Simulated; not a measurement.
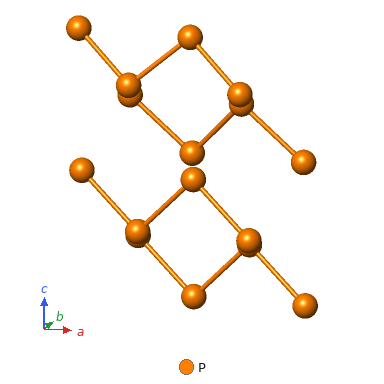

System: Si on a slab of content P. The picture shows the clean slab (repeated in the plane, vacuum cut away).

The given structure:
```xyz
8
Lattice="3.3174 0.0000 0.0000 -1.6587 5.1454 0.0000 0.0000 0.0000 24.7826" Properties=species:S:1:pos:R:3 pbc="T T T"
P     1.6587    4.0619    8.4999
P     0.0000    4.0619    9.9869
P     1.6587    1.0835   10.5985
P     0.0000    1.0835   12.0855
P     1.6596    3.9761   12.2785
P     0.0012    3.6358   13.7350
P     1.6605    0.6013   14.5010
P     0.0015    0.9151   15.8410
```

How it was computed, with an electronic-structure code: adsorption at several starting sites on a slab cut from the named crystal, one adsorbate a surface cell, the lower planes held, the adsorption energy counts from the clean slab and the free, spin-polarised adsorbate, negative where bound, plane waves with PAW datasets, Γ-centred k mesh. Level: PBEsol, no spin polarisation.

crystal formula P; crystal space group number 64; Miller index h 0; Miller index k 0; Miller index l 1; top plane P; bottom plane P; planes 8; surface cell (1, 1); slab thickness as cut 7.78 Å; vacuum 17 Å; surface area 17.07 Å²; wave cutoff 420 eV; k mesh 9×6×1; occupations Gaussian; smearing width 0.1 eV; boundary dipole corrected; adsorbate Si.

Sites are named by a rule of distances and placed in fractions of the cell vectors a and b; the slab's top layers relax too; key: 1 = top site at (0.09, 0.18); 2 = hollow site at (0.42, 0.84); 3 = bridge site at (0.59, 0.18).

Describe the result: the adsorption energy of each starting site.

The adsorbate slid sideways from no. 1 (by 2.5 Å) and no. 2 (by 0.9 Å). Among these starts the lowest are no. 1 and no. 2, which are equal within what the calculation resolves; no. 3 is 1.207 eV higher. In rising order: no. 1 (−4.612), no. 2 (−4.612), no. 3 (−3.405), in eV. The height over highest slab atom, in Å, is 0.262 for no. 1, 0.266 for no. 2 and 1.517 for no. 3. The lateral move, in Å, is 2.53 for no. 1, 0.90 for no. 2 and 0.27 for no. 3.

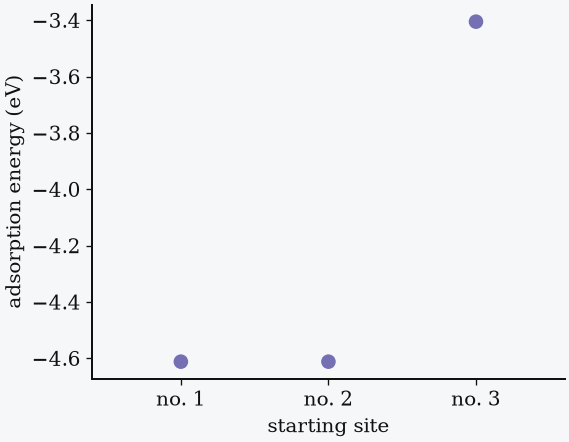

Note: k mesh lowers the symmetry; xc potential rough in thin density.

Cost: 4 timed runs behind this (PBEsol relaxation; inputs of 8 to 9 atoms) took 4.1 to 13 min of wall time each, on one thread of Intel Xeon 6975P-C (Granite Rapids) or Intel Xeon at 2.5 GHz (Skylake/Cascade Lake). Launch command: `dft run input.yaml --threads 1 --pin off --max-ram 2560MiB --backend cpu --events-out ev --progress --plain --runs-dir out`. The hosts were shared with other jobs. The program was a development build.
